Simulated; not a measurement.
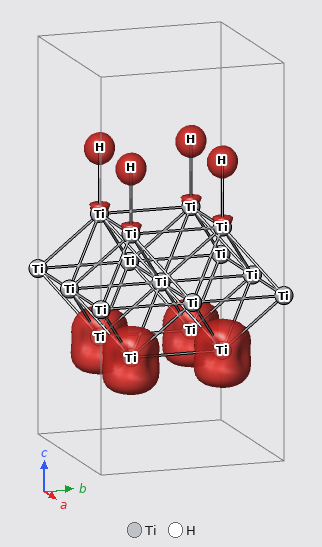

Figure 1: Ti$_{3}$H (slab). Isosurface of the spin density (up minus down) at +0.04 e/Å³ (red), seen slightly off an axis. Sticks mark near contacts.

A point of a scan over the structure, not its minimum; not relaxed (largest force 1.6 eV/Å); the SCF solution may not be the lowest one; PAW files of the earlier set (soft_1); spin-polarised.

The calculation used DFT PBE, scalar-relativistic, plane waves, PAW.

In a PAW calculation such maps are meaningful between the atoms, not at the nuclei.

Where is the spin, and how is it ordered?

The largest spin moments sit on Ti: +0.5 μB in one cell of 4 atoms, with smaller moments on other sites: H (up to +0.08 μB): with much of the spin spread outside that site. The cell of the calculation (4 atoms) carries 0.9 μB of net spin moment.

Run time: the PBE single point behind this (4 atoms in its input) took 42 s of wall time on one thread of Arm Neoverse V1, with a peak memory of 0.39 GiB. The host was shared, so the time is rough. The program was a development build.
